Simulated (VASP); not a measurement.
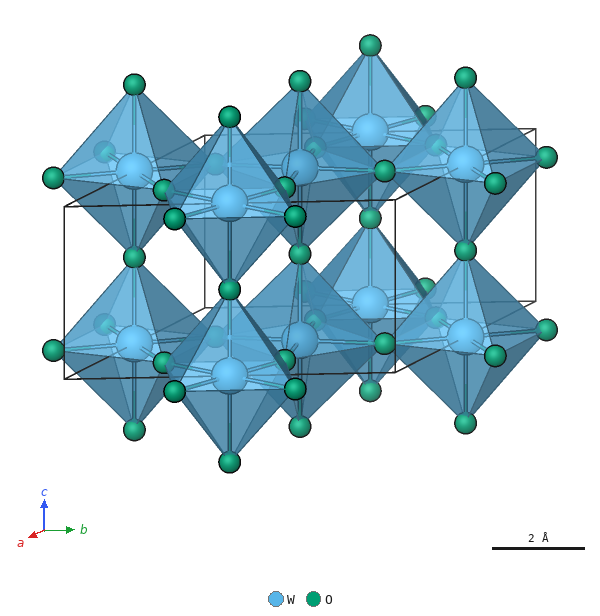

The structure as given in the input (polyhedral view of the cell of the calculation, seen slightly off an axis; polyhedra are completed across the faces of the cell).

**Dielectric calculation, with input and output: WO3 (part 1 of 2)**

The run: dielectric calculation of WO3 (P6/mmm, 12 atoms in the cell). Method and program: Kohn-Sham DFT of a periodic cell, PBE, VASP PAW PBE potentials, recommended, no spin polarisation (VASP 6.6.1).

The structure derives from an entry of the Crystallography Open Database. It belongs to a series of runs on one base structure; here: grid = ENCUT=350 k=3x3x5 EDIFF=1e-08 PREC=Accurate LREAL=False SIGMA=0.01.

## OSZICAR
```
N       E                     dE             d eps       ncg     rms          rms(c)
DAV:   1     0.922476067673E+03    0.92248E+03   -0.46355E+04  1130   0.130E+03
DAV:   2    -0.621866242375E+02   -0.98466E+03   -0.94969E+03  1193   0.433E+02
DAV:   3    -0.134449869264E+03   -0.72263E+02   -0.71614E+02  1228   0.125E+02
DAV:   4    -0.135878183172E+03   -0.14283E+01   -0.14239E+01  1156   0.188E+01
DAV:   5    -0.135910496997E+03   -0.32314E-01   -0.32288E-01  1163   0.276E+00    0.813E+01
DAV:   6    -0.110356359786E+03    0.25554E+02   -0.12657E+02  1171   0.602E+01    0.211E+01
DAV:   7    -0.109799392716E+03    0.55697E+00   -0.13938E+01  1123   0.189E+01    0.196E+01
DAV:   8    -0.109148621716E+03    0.65077E+00   -0.35997E+00  1139   0.118E+01    0.397E+00
DAV:   9    -0.109031795201E+03    0.11683E+00   -0.35076E-01  1164   0.349E+00    0.928E-01
DAV:  10    -0.109031004495E+03    0.79071E-03   -0.41417E-02  1234   0.115E+00    0.589E-01
[... 114 further cycles ...]
RMM:   5    -0.573186222741E+01   -0.25614E-01   -0.45415E-03  1795   0.283E-01    0.689E-02
RMM:   6    -0.573813937331E+01   -0.62771E-02   -0.48141E-04  1857   0.876E-02    0.298E-02
RMM:   7    -0.573995896473E+01   -0.18196E-02   -0.53974E-05  1738   0.305E-02    0.877E-03
RMM:   8    -0.574033584087E+01   -0.37688E-03   -0.60780E-06  1749   0.120E-02    0.299E-03
RMM:   9    -0.574057156901E+01   -0.23573E-03   -0.87792E-07  1796   0.459E-03    0.128E-03
RMM:  10    -0.574064400102E+01   -0.72432E-04   -0.13356E-07  1856   0.192E-03    0.391E-04
RMM:  11    -0.574063696339E+01    0.70376E-05   -0.12243E-07  1894   0.764E-04    0.246E-04
RMM:  12    -0.574063875686E+01   -0.17935E-05   -0.80541E-09  1853   0.323E-04    0.391E-05
RMM:  13    -0.574063638212E+01    0.23747E-05    0.58191E-07  1546   0.105E-04    0.136E-05
RMM:  14    -0.574063595797E+01    0.42415E-06   -0.30233E-08   577   0.319E-05    0.348E-06
```

## Parts of OUTCAR
```
EDIFF = 1E-8
   ENCUT = 350
   GGA = PE
   ISIF = 2
   ISMEAR = 0
   LASPH = T
   LEPSILON = T
   LREAL = F
   NELM = 100
   PREC = Accurate

 Found      9 irreducible k-points:

 Following reciprocal coordinates:
            Coordinates               Weight
  0.000000  0.000000  0.000000      1.000000
  0.333333  0.000000  0.000000      6.000000
  0.333333  0.333333  0.000000      2.000000
  0.000000  0.000000  0.200000      2.000000
  0.333333  0.000000  0.200000     12.000000
  0.333333  0.333333  0.200000      4.000000
   k-points           NKPTS =      9   k-points in BZ     NKDIM =      9   number of bands    NBANDS=     57
   number of dos      NEDOS =    301   number of ions     NIONS =     12
   total plane-waves  NPLWV =  55296
   dimension x,y,z NGX =    48 NGY =   48 NGZ =   24
   dimension x,y,z NGXF=    96 NGYF=   96 NGZF=   48
   ions per type =               3   9
   NGX,Y,Z   is equivalent  to a cutoff of  10.93, 10.93, 10.23 a.u.
   NGXF,Y,Z  is equivalent  to a cutoff of  21.87, 21.87, 20.47 a.u.
 SYSTEM =  unknown system
   PREC   = accura    normal or accurate (medium, high low for compatibility)
   ISTART =      0    job   : 0-new  1-cont  2-samecut
   ICHARG =      2    charge: 1-file 2-atom 10-const
   ISPIN  =      1    spin polarized calculation?
   LNONCOLLINEAR =      F non collinear calculations
   LSORBIT =      F    spin-orbit coupling
   LASPH  =      T    aspherical Exc in radial PAW
   ENCUT  =  350.0 eV  25.72 Ry    5.07 a.u.  11.13 11.13  5.95*2*pi/ulx,y,z
   NELM   =    100;   NELMIN=  2; NELMDL= -5     # of ELM steps
   EDIFF  = 0.1E-07   stopping-criterion for ELM
   LREAL  =      F    real-space projection
   EDIFFG = 0.1E-06   stopping-criterion for IOM
   NSW    =      0    number of steps for IOM
   IBRION =     -1    ionic relax: 0-MD 1-quasi-New 2-CG
   NFREE  =      0    steps in history (QN), initial steepest desc. (CG)
   ISIF   =      2    stress and relaxation
   ISYM   =      2    0-nonsym 1-usesym 2-fastsym
   POTIM  = 0.5000    time-step for ionic-motion
   TEBEG  =    0.0;   TEEND  =   0.0 temperature during run
   PSTRESS=    0.0 pullay stress
   NELECT =      96.0000    total number of electrons
   NUPDOWN=      -1.0000    fix difference up-down
   EMIN   =  10.00;   EMAX   =-10.00  energy-range for DOS
   EFERMI =   0.00;   METHOD = LEGACY
   ISMEAR =     0;   SIGMA  =   0.01  broadening in eV -4-tet -1-fermi 0-gaus
   EFERMI_NEDOS =   21; number of points for ismear=-14 and -15
   IALGO  =     38    algorithm
   IMIX   =      4    mixing-type and parameters
     AMIX     =   0.40;   BMIX     =  1.00
     AMIX_MAG =   1.60;   BMIX_MAG =  1.00
  volume/ion in A,a.u.               =      14.99       101.14
  Fermi-wavevector in a.u.,A,eV,Ry     =   1.328010  2.509575 23.995382  1.763611
  Thomas-Fermi vector in A             =   2.457280
   LORBIT       =      0    0 simple, 1 ext, 2 COOP (PROOUT), +10 PAW based schemes
   GGA     = PE    functional components
   LHFCALC =     F    Hartree Fock is set to
   AEXX    =    0.0000 exact exchange contribution
   IVDW    =     0    specifies the selected vdW correction
   LEPSILON=     T    determine dielectric tensor
   LRPA    =     F    only Hartree local field effects (RPA)
 non-spin polarized calculation
 Gauss-broadening in eV      SIGMA  =   0.01
  energy-cutoff  :      350.00
  volume of cell :      179.84
 maximum number of plane-waves:      2691
 NGX is ok and might be reduce to    48
   NGX = 23   NGY = 23   NGZ = 11

--------------------------------------- Ionic step        1  -------------------------------------------

 number of electron      95.9999939 magnetization

 E-fermi :   1.0130     XC(G=0):  -9.1399     alpha+bet : -8.5662

 val. band max:        0.7851919029   @ k =   0.0000   0.0000   0.4000
 cond. band min:       1.4784102886   @ k =   0.0000   0.0000   0.0000
 fundamental gap:      0.6932183857
 Fermi energy:         1.0130483340

 k-point     1 :       0.0000    0.0000    0.0000
  band No.  band energies     occupation
      1     -74.0533      2.00000
      2     -74.0513      2.00000
      3     -74.0513      2.00000
      4     -38.3553      2.00000
      5     -38.3431      2.00000
      6     -38.3431      2.00000
      7     -38.2601      2.00000
      8     -38.2187      2.00000
      9     -38.2187      2.00000
     10     -38.1595      2.00000
     11     -38.1517      2.00000
     12     -38.1517      2.00000
     13     -17.7903      2.00000
     14     -17.2856      2.00000
     15     -17.2856      2.00000
     16     -16.5558      2.00000
     17     -16.5558      2.00000
     18     -16.5403      2.00000
     19     -15.8041      2.00000
     20     -15.7199      2.00000
     21     -15.7199      2.00000
     22      -6.3521      2.00000
     23      -6.1742      2.00000
     24      -6.1742      2.00000
     25      -4.9798      2.00000
     26      -3.0753      2.00000
     27      -2.8617      2.00000
     28      -2.8617      2.00000
     29      -2.4276      2.00000
     30      -2.1016      2.00000
     31      -1.9762      2.00000
     32      -1.9671      2.00000
     33      -1.9671      2.00000
     34      -1.7068      2.00000
     35      -1.7068      2.00000
     36      -1.6605      2.00000
     37      -1.6605      2.00000
     38      -0.7699      2.00000
     39      -0.7699      2.00000
     40      -0.6336      2.00000
     41      -0.4675      2.00000
     42      -0.4675      2.00000
     43      -0.3872      2.00000
     44      -0.3872      2.00000
     45      -0.2097      2.00000
     46      -0.0634      2.00000
     47      -0.0258      2.00000
     48      -0.0258      2.00000
     49       1.4784      0.00000
     50       1.5928      0.00000
     51       1.5928      0.00000
     52       3.3128      0.00000
     53       3.3128      0.00000
     54       4.9680      0.00000
     55       5.0761      0.00000
     56       5.0761      0.00000
     57       5.2159      0.00000

 k-point     2 :       0.3333    0.0000    0.0000
  band No.  band energies     occupation
      1     -74.0530      2.00000
      2     -74.0518      2.00000
      3     -74.0513      2.00000
      4     -38.3467      2.00000
      5     -38.3209      2.00000
      6     -38.3196      2.00000
      7     -38.2772      2.00000
      8     -38.2518      2.00000
      9     -38.2245      2.00000
     10     -38.1579      2.00000
     11     -38.1534      2.00000
     12     -38.1518      2.00000
     13     -17.5989      2.00000
     14     -17.1564      2.00000
     15     -16.9870      2.00000
     16     -16.6149      2.00000
     17     -16.5479      2.00000
     18     -16.5128      2.00000
     19     -16.2164      2.00000
     20     -16.1441      2.00000
     21     -15.7466      2.00000
     22      -6.2531      2.00000
     23      -5.3351      2.00000
     24      -5.1283      2.00000
     25      -4.5942      2.00000
     26      -3.3424      2.00000
     27      -3.2448      2.00000
     28      -2.9778      2.00000
     29      -2.8884      2.00000
     30      -2.7795      2.00000
     31      -2.5707      2.00000
     32      -2.5189      2.00000
     33      -2.0047      2.00000
     34      -1.8373      2.00000
     35      -1.7429      2.00000
     36      -1.6025      2.00000
     37      -1.2785      2.00000
     38      -1.0306      2.00000
     39      -0.8921      2.00000
     40      -0.8122      2.00000
     41      -0.7267      2.00000
     42      -0.6519      2.00000
     43      -0.4559      2.00000
     44      -0.4024      2.00000
     45      -0.3094      2.00000
     46      -0.0940      2.00000
     47      -0.0881      2.00000
     48      -0.0325      2.00000
     49       1.5528      0.00000
     50       2.6781      0.00000
     51       2.7108      0.00000
     52       3.5358      0.00000
     53       4.0058      0.00000
     54       4.2670      0.00000
     55       4.3450      0.00000
     56       5.0401      0.00000
     57       5.1738      0.00000

 k-point     3 :       0.3333    0.3333    0.0000
  band No.  band energies     occupation
      1     -74.0523      2.00000
      2     -74.0523      2.00000
      3     -74.0514      2.00000
      4     -38.3241      2.00000
      5     -38.3173      2.00000
      6     -38.3173      2.00000
      7     -38.2721      2.00000
      8     -38.2721      2.00000
      9     -38.2384      2.00000
     10     -38.1556      2.00000
     11     -38.1556      2.00000
     12     -38.1518      2.00000
     13     -17.2882      2.00000
     14     -17.2882      2.00000
     15     -16.8326      2.00000
     16     -16.6926      2.00000
     17     -16.5114      2.00000
     18     -16.5114      2.00000
     19     -16.1809      2.00000
     20     -16.1809      2.00000
     21     -16.1745      2.00000
     22      -5.3350      2.00000
     23      -5.3350      2.00000
     24      -5.1211      2.00000
     25      -3.9482      2.00000
     26      -3.9482      2.00000
     27      -3.1560      2.00000
     28      -3.1560      2.00000
     29      -2.9177      2.00000
     30      -2.7717      2.00000
     31      -2.7717      2.00000
     32      -2.7217      2.00000
     33      -2.3622      2.00000
     34      -2.1902      2.00000
     35      -2.1902      2.00000
     36      -1.4618      2.00000
     37      -1.2373      2.00000
     38      -0.8777      2.00000
     39      -0.8777      2.00000
     40      -0.8444      2.00000
     41      -0.8444      2.00000
     42      -0.6467      2.00000
     43      -0.5334      2.00000
     44      -0.4430      2.00000
     45      -0.4430      2.00000
     46      -0.2201      2.00000
     47      -0.2201      2.00000
     48       0.1786      2.00000
     49       2.6286      0.00000
     50       2.6286      0.00000
     51       2.8244      0.00000
     52       3.3415      0.00000
     53       4.2493      0.00000
     54       4.3285      0.00000
     55       4.3285      0.00000
     56       4.8857      0.00000
     57       4.8857      0.00000

 k-point     4 :       0.0000    0.0000    0.2000
  band No.  band energies     occupation
      1     -74.0533      2.00000
      2     -74.0512      2.00000
      3     -74.0512      2.00000
      4     -38.3544      2.00000
      5     -38.3423      2.00000
      6     -38.3423      2.00000
      7     -38.2593      2.00000
      8     -38.2179      2.00000
      9     -38.2179      2.00000
     10     -38.1788      2.00000
     11     -38.1708      2.00000
     12     -38.1708      2.00000
     13     -17.7308      2.00000
     14     -17.2573      2.00000
     15     -17.2573      2.00000
     16     -16.2246      2.00000
     17     -16.2024      2.00000
     18     -16.2024      2.00000
     19     -15.7970      2.00000
     20     -15.7129      2.00000
     21     -15.7129      2.00000
     22      -6.3545      2.00000
     23      -6.1733      2.00000
     24      -6.1733      2.00000
     25      -4.9541      2.00000
     26      -3.8730      2.00000
     27      -3.5838      2.00000
     28      -3.5838      2.00000
     29      -3.4646      2.00000
     30      -3.1472      2.00000
     31      -3.1472      2.00000
     32      -2.1204      2.00000
     33      -1.9786      2.00000
     34      -1.9786      2.00000
     35      -1.7001      2.00000
     36      -1.6896      2.00000
     37      -1.6895      2.00000
     38      -1.1702      2.00000
     39      -1.0270      2.00000
     40      -0.9890      2.00000
     41      -0.9890      2.00000
     42      -0.7500      2.00000
     43      -0.7500      2.00000
     44      -0.4484      2.00000
     45      -0.4484      2.00000
     46      -0.0054      2.00000
     47       0.0388      2.00000
     48       0.0388      2.00000
     49       2.8618      0.00000
     50       2.9356      0.00000
     51       2.9356      0.00000
     52       3.3227      0.00000
     53       3.3227      0.00000
     54       5.2528      0.00000
     55       5.3500      0.00000
     56       5.3500      0.00000
     57       5.5750      0.00000
```

Command: `mpirun -np 1 vasp_std > vasp.out`.
